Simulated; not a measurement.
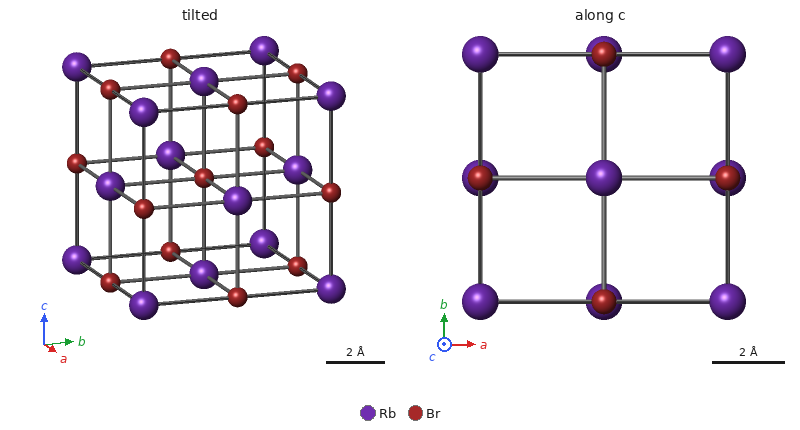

A ball-and-stick rendering, viewed slightly off an axis and along the c axis. The conventional unit cell is outlined; an atom on or near a face, edge or corner is repeated at each equivalent position. Cell: a = 6.922 Å, b = 6.922 Å, c = 6.922 Å, α = 90.00°, β = 90.00°, γ = 90.00°.

Notes on the structure:

The structure is one of RbBr. The symmetry is that of Fm-3m (No. 225), on a face-centred cubic lattice. This arrangement goes by the name rock salt (NaCl type). The cell holds 8 atoms (4 Rb, 4 Br), Z = 4. Rb is coordinated by six Br in an octahedral arrangement at about 3.5 Å. Br is linked to six Rb in an octahedral arrangement at about 3.5 Å. The bonds build a three-dimensional framework.

The structure comes from a structure as deposited in the Crystallography Open Database. Earlier steps of the study may have refined or changed the cell and positions. A calculation with the program used it as input.

Cost: the PBE single point behind this (2 atoms in its input) took 0.64 s (wall time) on 4 threads of Arm Neoverse N1, with a peak memory of 0.3 GiB. The host was shared with other jobs. The program was a development build.
